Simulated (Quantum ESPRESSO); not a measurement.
**Ta₂N: single-point calculation (part 2 of 2)**

The same run, continued: Ta₂N (3 atoms in the cell); Kohn-Sham DFT of a periodic cell, PBEsol, GBRV 1.5 PBEsol, no spin polarisation (Quantum ESPRESSO 7.5); cutoff 761.92 eV, 10×10×6 k-mesh, fermi-dirac of 0.05 eV. The structure derives from a Materials Project entry. Some settings of this run were made unusual or wrong on purpose.

Geometry of the input (Å; fractional positions):
```
3.1129  0.0000  0.0000
-1.5564  2.6958  0.0000
0.0000  0.0000  4.8698
Ta 0.3333  0.6667  0.2547
Ta 0.6667  0.3333  0.7453
N  0.0000  0.0000  0.0000
```

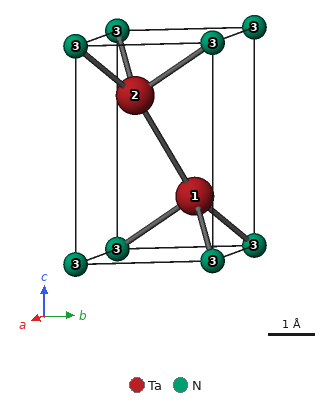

*The structure as given in the input (ball-and-stick view of the cell of the calculation, seen slightly off an axis; atoms are numbered from 1 in the order of the input).*

### What the program printed, continued
```
   -47.4003 -47.3655 -14.9341 -14.6631 -14.4902 -14.3364 -14.1120 -14.0901
     2.3093  10.3036  12.1676  12.6825  14.3001  15.4728  16.8321  19.9343
    19.9619  22.4516  22.9316  23.3470  23.9619  24.9126  25.8206  27.3561
    28.7737  29.3967  31.5842

          k = 0.0000 0.4619 0.2131 (  1951 PWs)   bands (ev):

   -47.3930 -47.3728 -14.9808 -14.7771 -14.3151 -14.2832 -14.1454 -14.1175
     2.2821  10.3601  12.1150  12.7974  14.7028  15.5573  16.8419  18.8233
    19.6775  22.3045  22.4597  23.6651  23.7539  24.7004  26.6724  28.2802
    28.5968  29.7047  31.2339

          k = 0.0000 0.4619-0.3196 (  1960 PWs)   bands (ev):

   -47.3840 -47.3817 -14.9510 -14.8718 -14.2230 -14.2065 -14.1941 -14.1700
     2.3008  10.1718  12.0752  12.8106  15.2056  15.5596  16.8914  18.6734
    19.8685  21.7646  22.3858  23.1843  24.1694  24.6639  26.4651  27.5772
    27.8038  30.9821  31.5873

          k = 0.0000-0.5774 0.0000 (  1944 PWs)   bands (ev):

   -47.3938 -47.3638 -14.9255 -14.6687 -14.5432 -14.3779 -14.1753 -14.0780
     2.4189  10.0071  12.3137  12.5307  13.8634  15.7791  17.2357  21.0083
    21.0092  23.1173  23.1501  23.7368  23.8072  24.2309  25.0400  26.8476
    27.2934  29.3096  32.2056

          k = 0.0000-0.5774 0.1065 (  1950 PWs)   bands (ev):

   -47.3918 -47.3658 -14.9662 -14.7357 -14.4592 -14.3585 -14.1454 -14.0986
     2.4022  10.0089  12.2573  12.5950  14.1338  15.8655  17.0710  20.2624
    20.7321  23.0162  23.0632  23.6637  23.9629  24.9197  25.1072  26.8010
    27.7107  29.0915  31.2607

          k = 0.0000-0.5774 0.2131 (  1960 PWs)   bands (ev):

   -47.3863 -47.3713 -15.0061 -14.8610 -14.3050 -14.3037 -14.1544 -14.1233
     2.3696  10.0089  12.1703  12.7305  14.7749  16.0593  16.7036  19.1252
    20.1768  22.8700  22.8905  23.8114  23.8620  24.8360  26.1949  26.8816
    28.4950  29.0752  30.6806

          k = 0.0000-0.5774-0.3196 (  1936 PWs)   bands (ev):

   -47.3797 -47.3779 -14.9998 -14.9360 -14.2384 -14.2221 -14.1876 -14.1646
     2.3538  10.0067  12.1381  12.8023  15.2058  16.1947  16.4552  18.5550
    19.9116  22.8616  22.8799  23.7157  23.7194  24.8469  26.6580  27.0999
    28.2048  30.1443  30.4654

          k = 0.1000 0.1732 0.0000 (  1915 PWs)   bands (ev):

   -47.4497 -47.3702 -14.9667 -14.3203 -14.2767 -14.1373 -14.0244 -13.9361
     1.7305  10.7580  11.2163  12.8133  14.4456  16.4517  17.7078  18.7499
    19.4062  19.8808  21.2215  21.3904  22.5153  23.6715  25.9950  27.0488
    28.2351  31.4335  31.9225

          k = 0.1000 0.1732 0.1065 (  1936 PWs)   bands (ev):

   -47.4444 -47.3755 -14.9173 -14.3002 -14.2849 -14.1631 -14.0371 -13.9676
     1.7703  10.4823  11.4968  12.7689  14.5852  16.3648  17.9570  18.2735
    19.3460  20.2428  21.1193  21.8605  22.7951  22.8553  25.1107  26.9554
    29.0221  31.1115  32.0061

          k = 0.1000 0.1732 0.2131 (  1952 PWs)   bands (ev):

   -47.4300 -47.3901 -14.7832 -14.3831 -14.2357 -14.1704 -14.0722 -14.0430
     1.8511  10.1612  11.8213  12.7071  14.9607  16.2693  17.2366  18.5195
    19.4496  20.8089  21.4729  21.6230  22.3584  23.4632  23.6792  25.9724
    29.5495  31.2886  32.1769

          k = 0.1000 0.1732-0.3196 (  1946 PWs)   bands (ev):

   -47.4123 -47.4078 -14.6468 -14.5140 -14.1634 -14.1568 -14.1173 -14.0980
     1.8921  10.0342  11.9469  12.6857  15.2791  16.2724  16.6734  18.4834
    20.1666  20.7806  20.9594  21.8736  22.7325  22.7692  24.3062  24.7992
    29.4840  31.8214  32.1361

          k = 0.1000 0.2887 0.0000 (  1950 PWs)   bands (ev):

   -47.4307 -47.3654 -14.8443 -14.5259 -14.4314 -14.2372 -14.0656 -13.9950
     2.0465  10.6075  11.4907  12.6745  14.6816  15.6515  16.9863  19.1163
    20.1371  21.1394  21.5054  22.5280  23.5892  24.0348  25.2457  27.1402
    28.6550  30.6444  32.0006

          k = 0.1000 0.2887 0.1065 (  1948 PWs)   bands (ev):

   -47.4263 -47.3698 -14.8496 -14.4909 -14.4200 -14.2468 -14.0885 -14.0060
     2.0409  10.8978  11.3400  12.6588  14.6863  15.7339  17.1654  18.4151
    19.8872  21.1009  21.8117  22.5534  22.9144  24.2223  25.7921  27.4282
    28.8943  30.7745  31.6116

          k = 0.1000 0.2887 0.2131 (  1951 PWs)   bands (ev):

   -47.4145 -47.3817 -14.8186 -14.5472 -14.3184 -14.2379 -14.1325 -14.0532
     2.0623  11.0316  11.2877  12.5953  14.8406  15.9268  17.3487  17.9459
    19.6184  21.2029  21.6351  22.1618  22.9398  24.4280  25.1518  26.9606
    29.9985  31.4942  31.8340

          k = 0.1000 0.2887-0.3196 (  1954 PWs)   bands (ev):

   -47.4000 -47.3963 -14.7578 -14.6356 -14.2320 -14.2188 -14.1416 -14.1256
     2.0897  10.7377  11.5101  12.5681  15.1178  16.0487  16.6464  18.8052
    19.8445  20.4796  21.7115  22.1907  22.9705  23.8659  25.2355  26.3269
    29.9904  31.6299  32.3882

          k = 0.1000 0.4041 0.0000 (  1956 PWs)   bands (ev):

   -47.4095 -47.3628 -14.7736 -14.6639 -14.5577 -14.3428 -14.1026 -14.0813
     2.2990  10.2922  12.0883  12.5010  14.4204  15.5576  16.7451  19.8497
    21.0170  21.7472  22.5998  23.1169  23.7151  24.7015  25.2162  26.3632
    29.2863  30.1268  31.6275

          k = 0.1000 0.4041 0.1065 (  1955 PWs)   bands (ev):

   -47.4064 -47.3659 -14.8705 -14.6165 -14.4957 -14.3346 -14.1377 -14.0641
     2.2636  10.5744  12.0262  12.4856  14.5658  15.5277  16.6879  18.9752
    20.5547  21.8238  22.6152  22.9699  23.7560  25.0291  25.7380  28.1730
    28.3921  30.2752  31.3054

          k = 0.1000 0.4041 0.2131 (  1957 PWs)   bands (ev):

   -47.3979 -47.3744 -14.9145 -14.7048 -14.3628 -14.2721 -14.1885 -14.0722
     2.2499  10.7269  11.9196  12.4314  14.8222  15.8065  17.1145  17.8767
    20.2504  21.3138  22.3411  23.2213  23.7196  24.8783  26.2562  27.8983
    29.3912  29.9700  31.6611

          k = 0.1000 0.4041-0.3196 (  1958 PWs)   bands (ev):

   -47.3875 -47.3849 -14.8841 -14.7927 -14.2881 -14.2771 -14.1415 -14.1302
     2.2716  10.5185  11.9150  12.4542  15.2399  15.7939  16.9388  18.3895
    20.1071  20.7309  22.4441  23.1388  23.7954  24.7301  25.7652  27.5602
    28.4303  30.9143  32.1586

          k = 0.1000 0.5196 0.0000 (  1951 PWs)   bands (ev):

   -47.3938 -47.3638 -14.8902 -14.6392 -14.5448 -14.4058 -14.1724 -14.1233
     2.4194  10.1938  12.3346  12.3828  14.1447  15.7175  16.9250  20.5023
    21.1300  22.5266  23.2178  23.5276  24.0053  24.3800  25.2546  26.8258
    28.3033  29.4291  31.7057

          k = 0.1000 0.5196 0.1065 (  1953 PWs)   bands (ev):

   -47.3918 -47.3658 -14.9395 -14.6973 -14.4801 -14.3612 -14.1818 -14.1107
     2.3939  10.2866  12.2823  12.4203  14.4156  15.6890  16.8064  19.6197
    20.9847  22.3997  23.1801  23.4876  24.1816  24.6642  25.7219  27.6831
    28.0419  29.3963  30.8357

          k = 0.1000 0.5196 0.2131 (  1955 PWs)   bands (ev):

   -47.3864 -47.3712 -14.9810 -14.8148 -14.4010 -14.2444 -14.2289 -14.0908
     2.3727  10.2915  12.2222  12.3962  15.0136  15.9165  16.8526  18.3533
    20.7910  21.8548  22.8357  23.6684  24.2562  24.9606  26.4529  27.4882
    28.7316  29.1150  30.7419

          k = 0.1000 0.5196-0.3196 (  1956 PWs)   bands (ev):

   -47.3797 -47.3779 -14.9628 -14.8998 -14.3229 -14.3131 -14.1332 -14.1247
     2.3771  10.1932  12.1764  12.4028  15.4606  16.0359  16.9819  17.8725
    20.7473  21.4048  22.6756  23.9075  24.1961  25.0154  26.6044  27.0672
    28.3776  29.3002  31.3546

          k = 0.2000 0.3464 0.0000 (  1961 PWs)   bands (ev):

   -47.4120 -47.3629 -14.7360 -14.6331 -14.5827 -14.3030 -14.1587 -14.0693
     2.2765  10.4975  12.0353  12.3714  14.8051  15.3330  16.5271  19.5720
    20.7716  21.9906  22.4578  22.6221  24.0926  24.6982  24.8481  27.8619
    28.0592  30.5802  31.1791

          k = 0.2000 0.3464 0.1065 (  1960 PWs)   bands (ev):

   -47.4087 -47.3662 -14.7903 -14.6617 -14.4661 -14.3398 -14.1744 -14.0490
     2.2743  10.5956  11.9281  12.3070  15.0154  15.4307  16.6562  19.0464
    20.5950  21.7027  22.6077  22.7417  23.7960  24.7974  25.1830  26.9874
    29.4388  29.9681  31.8161

          k = 0.2000 0.3464 0.2131 (  1960 PWs)   bands (ev):

   -47.3998 -47.3751 -14.8358 -14.7053 -14.3629 -14.3279 -14.1960 -14.0506
     2.2702  10.8485  11.6200  12.2718  15.3840  15.6504  16.9486  18.3113
    20.1281  20.9400  22.7770  23.1181  23.6553  24.5569  25.3477  27.4282
    28.7973  30.7140  32.4105

          k = 0.2000 0.3464-0.3196 (  1974 PWs)   bands (ev):

   -47.3889 -47.3861 -14.8397 -14.7413 -14.3318 -14.3277 -14.1232 -14.1134
     2.2682  11.0695  11.3834  12.2612  15.4128  16.1067  16.6972  18.5259
    19.4220  20.6625  23.1394  23.2385  23.8289  23.8955  25.4487  27.6171
    29.0545  30.3522  32.5882

          k = 0.2000 0.4619 0.0000 (  1961 PWs)   bands (ev):

   -47.3939 -47.3637 -14.8122 -14.6166 -14.5467 -14.4180 -14.2272 -14.1667
     2.4203  10.5684  12.0836  12.3966  14.7180  15.5597  16.3527  19.8661
    21.5124  21.8446  22.4240  23.2816  24.4911  24.9983  25.6537  27.3785
    28.6270  30.0921  30.5036

          k = 0.2000 0.4619 0.1065 (  1957 PWs)   bands (ev):

   -47.3919 -47.3657 -14.8498 -14.6858 -14.4875 -14.3879 -14.2562 -14.1156
     2.4099  10.6647  11.9663  12.3621  14.9333  15.6911  16.3490  19.3500
    21.1015  21.7045  22.6423  23.3382  24.3810  25.0886  25.9316  27.8317
    28.6453  29.9391  30.4038

          k = 0.2000 0.4619 0.2131 (  1959 PWs)   bands (ev):

   -47.3864 -47.3712 -14.8942 -14.7617 -14.4895 -14.3546 -14.2022 -14.0715
     2.4073  10.7425  11.7031  12.3018  15.4142  16.0346  16.7023  18.3306
    20.4067  21.3951  23.0849  23.2232  24.3188  25.2874  26.3671  27.2639
    28.6506  29.5227  31.4474

          k = 0.2000 0.4619-0.3196 (  1958 PWs)   bands (ev):

   -47.3797 -47.3779 -14.8884 -14.8239 -14.4394 -14.4181 -14.1020 -14.0975
     2.4152  10.6739  11.6301  12.2793  15.7810  16.1709  16.8625  18.2244
    19.6548  21.2981  23.0332  23.8723  24.2419  24.9212  26.3409  27.1098
    28.4641  29.2215  32.1357

          k = 0.2000 0.5774 0.0000 (  1969 PWs)   bands (ev):

   -47.3848 -47.3662 -14.8619 -14.5964 -14.4962 -14.4645 -14.2490 -14.2345
     2.4646  10.6338  11.9588  12.5091  14.6439  15.7184  16.4315  20.0693
    21.0805  22.0346  23.1216  23.1320  23.8689  25.7797  25.9241  27.7889
    28.2685  30.1016  31.0412

          k = 0.2000 0.5774 0.1065 (  1958 PWs)   bands (ev):

   -47.3835 -47.3675 -14.8764 -14.6696 -14.5648 -14.3315 -14.2977 -14.1568
     2.4665  10.5899  11.8926  12.4686  14.8828  15.8684  16.4721  19.8172
    20.8817  21.8573  22.4994  23.5823  24.0569  25.3584  26.6789  27.4207
    28.4537  29.7147  30.9451

          k = 0.2000 0.5774 0.2131 (  1958 PWs)   bands (ev):

   -47.3802 -47.3708 -14.9013 -14.7911 -14.5484 -14.3761 -14.1819 -14.0868
     2.4704  10.5203  11.7527  12.3771  15.4910  16.1639  16.6617  18.7642
    20.8944  21.2471  22.3795  23.6976  24.5348  25.0789  26.8889  27.5990
    28.0704  29.3739  31.0292

          k = 0.2000 0.5774-0.3196 (  1948 PWs)   bands (ev):

   -47.3760 -47.3750 -14.8982 -14.8585 -14.4843 -14.4551 -14.0933 -14.0907
     2.4723  10.4936  11.6803  12.3273  16.0628  16.0894  17.0335  17.9330
    20.8372  21.0163  22.3490  23.8227  24.5117  25.3905  26.6308  27.4942
    28.0515  29.2273  31.2589

          k = 0.3000 0.5196 0.0000 (  1955 PWs)   bands (ev):

   -47.3800 -47.3685 -14.8254 -14.5833 -14.5040 -14.4167 -14.3506 -14.2727
     2.4801  11.0147  11.6203  12.6074  14.9494  15.8224  16.0654  19.8025
    20.7461  22.2244  22.4600  23.3466  23.5945  26.6528  26.6999  27.9741
    28.4973  29.8968  30.5425

          k = 0.3000 0.5196 0.1065 (  1963 PWs)   bands (ev):

   -47.3792 -47.3693 -14.8086 -14.6809 -14.5839 -14.3931 -14.2895 -14.1911
     2.4893  10.9573  11.5169  12.5526  15.1740  15.9832  16.1799  19.7895
    20.6128  21.4865  22.5235  23.3430  23.8605  26.2394  27.3704  27.5432
    28.3362  30.1352  30.3241

          k = 0.3000 0.5196 0.2131 (  1951 PWs)   bands (ev):

   -47.3771 -47.3713 -14.8042 -14.7739 -14.6416 -14.4655 -14.1529 -14.0973
     2.5077  10.8679  11.3024  12.4523  15.6926  16.3048  16.4871  19.5172
    19.8494  20.9270  22.7327  23.4141  24.4383  25.7120  26.6281  27.4549
    28.4664  30.2026  30.9217

          k = 0.3000 0.5196-0.3196 (  1958 PWs)   bands (ev):

   -47.3746 -47.3739 -14.8288 -14.8040 -14.5967 -14.5401 -14.0803 -14.0796
     2.5169  10.8388  11.1874  12.4052  16.0155  16.4691  16.7109  19.1802
    19.3705  20.7969  22.9285  23.6478  24.8835  25.2079  26.4690  26.6975
    28.9594  30.1127  31.4246

          k = 0.0000 0.1155-0.1065 (  1924 PWs)   bands (ev):

   -47.4551 -47.3795 -14.9704 -14.1948 -14.1576 -14.1113 -14.0037 -13.9575
     1.5723  10.0384  12.0894  12.7622  14.2377  17.1000  18.1679  18.8457
    18.8741  19.8759  20.9471  21.3044  21.3078  22.6328  25.1711  26.4942
    29.2296  30.3433  32.6710

          k = 0.0000 0.1155-0.2131 (  1936 PWs)   bands (ev):

   -47.4393 -47.3955 -14.7915 -14.2706 -14.1543 -14.1301 -14.0425 -14.0316
     1.6992   9.6566  12.3197  12.6919  14.8587  16.6104  17.4707  18.3864
    19.8357  20.8431  20.9393  21.4591  22.1486  22.2692  23.5305  25.1909
    28.8537  31.2534  32.1928

          k = 0.0000 0.2309-0.1065 (  1933 PWs)   bands (ev):

   -47.4395 -47.3738 -14.8871 -14.3878 -14.2986 -14.2195 -14.0244 -13.9737
     1.8711  10.4336  11.4116  12.7308  14.8133  16.0667  17.4464  19.3041
    19.6402  20.0162  21.4461  22.4620  22.5870  22.9790  24.4721  27.0745
    28.6537  31.6751  32.0067

          k = 0.0000 0.2309-0.2131 (  1943 PWs)   bands (ev):

   -47.4258 -47.3877 -14.7721 -14.4571 -14.2782 -14.1843 -14.0606 -14.0529
     1.9332  10.2082  11.6672  12.7077  15.2207  15.8649  17.0755  19.2278
    19.7716  20.8737  20.9825  22.1541  22.5919  23.0549  23.6183  26.4088
    29.1432  31.3962  32.4986

          k = 0.0000 0.3464-0.1065 (  1944 PWs)   bands (ev):

   -47.4190 -47.3680 -14.7929 -14.6293 -14.4708 -14.2884 -14.0566 -14.0233
     2.1867  10.1284  11.7901  12.6665  14.5767  15.8144  17.1451  20.2606
    20.3839  21.1972  21.2574  23.0904  23.3386  24.1073  24.2240  26.2502
    28.9823  31.4068  32.7827

          k = 0.0000 0.3464-0.2131 (  1954 PWs)   bands (ev):

   -47.4083 -47.3788 -14.7972 -14.6952 -14.3560 -14.2448 -14.1019 -14.0682
     2.1878  10.2040  11.7750  12.7134  15.0312  15.5620  17.1076  20.1996
    20.2500  20.4165  21.4392  22.4028  23.0256  24.1790  24.7282  27.1083
    28.1733  32.6340  32.9133

          k = 0.0000 0.4619-0.1065 (  1957 PWs)   bands (ev):

   -47.4002 -47.3655 -14.8782 -14.7181 -14.5108 -14.3405 -14.0943 -14.0857
     2.3744   9.9126  12.1538  12.5991  14.1917  15.9775  17.1993  20.7018
    20.8614  21.7538  22.5503  23.3659  23.3935  24.6257  25.1909  26.0246
    28.5427  29.7185  32.3340

          k = 0.0000 0.4619-0.2131 (  1951 PWs)   bands (ev):

   -47.3929 -47.3728 -14.9137 -14.8430 -14.3398 -14.2903 -14.1380 -14.0958
     2.3467   9.9567  12.0875  12.7082  14.7462  15.9747  16.9871  19.5628
    20.5180  21.5033  22.3093  23.0625  23.9256  24.9503  25.5988  26.6950
    27.8218  30.4494  31.9974

          k =-0.1000 0.2887-0.1065 (  1948 PWs)   bands (ev):

   -47.4263 -47.3698 -14.8258 -14.5242 -14.4197 -14.2552 -14.0783 -13.9996
     2.0737  10.4894  11.5347  12.6047  14.8764  15.6858  17.1748  19.0112
    20.0987  21.1540  21.7091  22.6187  22.9781  24.0277  24.5724  26.8250
    29.0718  31.0977  32.5412

          k =-0.1000 0.2887-0.2131 (  1951 PWs)   bands (ev):

   -47.4145 -47.3817 -14.7843 -14.5892 -14.3240 -14.2446 -14.1216 -14.0451
     2.0955  10.5410  11.5476  12.5649  15.3021  15.5761  17.0613  18.9355
    19.9500  20.7958  21.8218  22.3006  23.0815  23.4416  24.6277  27.0765
    28.8222  32.2306  32.5052

          k =-0.1000 0.4041-0.1065 (  1955 PWs)   bands (ev):

   -47.4064 -47.3659 -14.7894 -14.7112 -14.4993 -14.3404 -14.1232 -14.0570
     2.3208  10.1484  12.0572  12.4669  14.5634  15.7828  16.9410  20.0778
    20.9240  21.1124  22.4331  23.3582  23.7819  24.2064  25.0399  26.0882
    28.9880  30.3975  32.5588

          k =-0.1000 0.4041-0.2131 (  1957 PWs)   bands (ev):

   -47.3979 -47.3745 -14.8307 -14.7923 -14.3763 -14.2831 -14.1736 -14.0603
     2.3071  10.2389  11.9708  12.4745  15.0778  15.7514  16.9363  19.7930
    19.9515  20.6847  22.6331  23.1101  23.7910  24.3833  25.2219  26.9930
    28.1119  30.9839  32.8594

          k =-0.1000 0.5196-0.1065 (  1953 PWs)   bands (ev):

   -47.3918 -47.3658 -14.9146 -14.7221 -14.4895 -14.3660 -14.1701 -14.1090
     2.4235  10.1018  12.2611  12.4056  14.3686  15.9360  16.9401  20.3272
    20.8056  22.0966  22.8898  23.9141  23.9385  24.7940  25.2012  26.5360
    28.6071  29.0040  31.6767

          k =-0.1000 0.5196-0.2131 (  1955 PWs)   bands (ev):

   -47.3863 -47.3713 -14.9486 -14.8477 -14.4061 -14.2629 -14.2123 -14.0840
     2.4023  10.0978  12.1754  12.4356  14.9872  16.1311  16.8069  18.9775
    20.8515  21.4687  22.7866  23.7116  24.5652  24.7061  25.9762  26.6921
    28.3828  29.2005  31.2891

          k =-0.2000 0.4619-0.1065 (  1957 PWs)   bands (ev):

   -47.3919 -47.3657 -14.8107 -14.7320 -14.4813 -14.4000 -14.2449 -14.1142
     2.4282  10.5042  11.9976  12.3553  14.9706  15.7173  16.4564  19.8511
    20.8650  21.4419  22.6452  23.5671  24.4149  25.3983  25.4688  26.5713
    29.0654  29.5247  31.4199

          k =-0.2000 0.4619-0.2131 (  1959 PWs)   bands (ev):

   -47.3864 -47.3712 -14.8347 -14.8267 -14.4863 -14.3564 -14.2020 -14.0678
     2.4257  10.5355  11.7918  12.3132  15.5753  15.8938  16.6144  19.4814
    19.5893  21.2308  22.9645  24.0527  24.2046  24.8783  26.1111  26.5720
    28.8218  29.2511  32.3024

     the Fermi energy is    22.1796 ev

!    total energy              =    -294.62795096 Ry
     estimated scf accuracy    <          2.7E-11 Ry
     smearing contrib. (-TS)   =      -0.00092108 Ry
     internal energy E=F+TS    =    -294.62702988 Ry

     The total energy is F=E-TS. E is the sum of the following terms:
     one-electron contribution =     -16.11080252 Ry
     hartree contribution      =      34.65057933 Ry
     xc contribution           =     -96.22126359 Ry
     ewald contribution        =    -216.94554310 Ry

     convergence has been achieved in  10 iterations

     negative rho (up, down):  1.923E-01 0.000E+00

     Forces acting on atoms (cartesian axes, Ry/au):

     atom    1 type  1   force =     0.00000000    0.00000000    0.06328706
     atom    2 type  1   force =     0.00000000    0.00000000   -0.06328706
     atom    3 type  2   force =    -0.00000000    0.00000000    0.00000000

     Total force =     0.089501     Total SCF correction =     0.000013

     Computing stress (Cartesian axis) and pressure

     negative rho (up, down):  1.923E-01 0.000E+00
          total   stress  (Ry/bohr**3)                   (kbar)     P=     5306.25
   0.03553264   0.00000000   0.00000000         5227.03        0.00        0.00
   0.00000000   0.03553264   0.00000000            0.00     5227.03        0.00
   0.00000000   0.00000000   0.03714808            0.00        0.00     5464.67

=------------------------------------------------------------------------------=
   JOB DONE.
=------------------------------------------------------------------------------=
```

### What the run reported

```csv
quantity,value
outcome,converged
space group (tolerance 0.01 Å),P-3m1 (164)
electrons treated,37
free energy,−4008.6175 eV
Fermi energy,22.180 eV
gap on the k-point mesh,none (metallic)
pressure,530.62 GPa
largest force (length of the vector),1.627 eV/Å
wall time,38 s (CPU time 76 s)
peak memory,0.44 GiB
```

Some settings of this run were drawn to be unusual or wrong (tot_charge set to -6.0). It converged; results that depend on the unusual settings are not reference values. Notes on the run: negative rho.

Hardware used: 2 MPI ranks of Arm Neoverse V1. The host was shared with other jobs.
